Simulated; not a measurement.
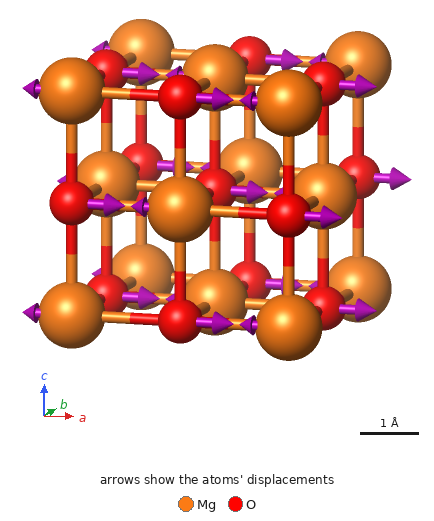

The lowest optical mode of a crystal of MgO relaxed at 40 GPa, space group Fm-3m (No. 225), at the zone centre. The purple arrows are the displacements of the atoms (eigenvector over the root of the mass), of arbitrary overall length and sign. Style: ball-and-stick. Shown: the conventional cell (4 times the calculation's cell), slightly off an axis. Lengths and directions refer to the drawn axes.

These are results of DFT PBEsol, scalar-relativistic, plane waves, PAW, not measurements.

The input:
```yaml
crystal:
  lattice:
    - [0.0, 1.9866989619, 1.9866989619]
    - [1.9866989619, 0.0, 1.9866989619]
    - [1.9866989619, 1.9866989619, 0.0]
  atoms:
    - { symbol: Mg, position: [0.0, 0.0, 0.0] }
    - { symbol: O, position: [0.5, 0.5, 0.5] }
basis:
  ecutwfc: 420
kpoints:
  mp_grid: { grid: [10, 10, 10] }
hamiltonian:
  xc: pbesol
scf:
  occupations: { method: fixed }
output:
  eigenvalues: true
phonons:
  method: dfpt
  dielectric: true
  rigid_motions: translations
  eigenvectors: true
```

Launched with:
```bash
dft run input.yaml --threads 1 --pin off --max-ram 3072MiB --backend cpu --events-out ev --progress --plain --runs-dir out
```

Frequencies are those without the non-analytic (LO–TO) term.

Question: Is this crystal at a minimum with respect to the drawn distortion?

Answer: Yes: this softest mode has a real frequency, and so have all others here. That speaks for this wave vector alone: the rest of the zone wasn't checked in this run. This is the T₁u mode (triply degenerate; one member of the set is drawn) at 558 cm⁻¹, the only optical level, infrared-active by symmetry. The O sublattice moves against the Mg sublattice, along a; it stretches the shortest Mg–O bonds (1.99 Å); the kinetic energy is shared as O 60 %, Mg 40 %. Its infrared intensity is 26 (D/Å)²/amu for the set. The value is the transverse one; the longitudinal partner lies at 834 cm⁻¹.

Run time: the PBEsol phonon run behind this needed 9.4 s of wall time on one thread of Intel Xeon Platinum 8259CL (Skylake/Cascade Lake), with a peak memory of 0.42 GiB. The host was shared with other jobs. The program was a development build.
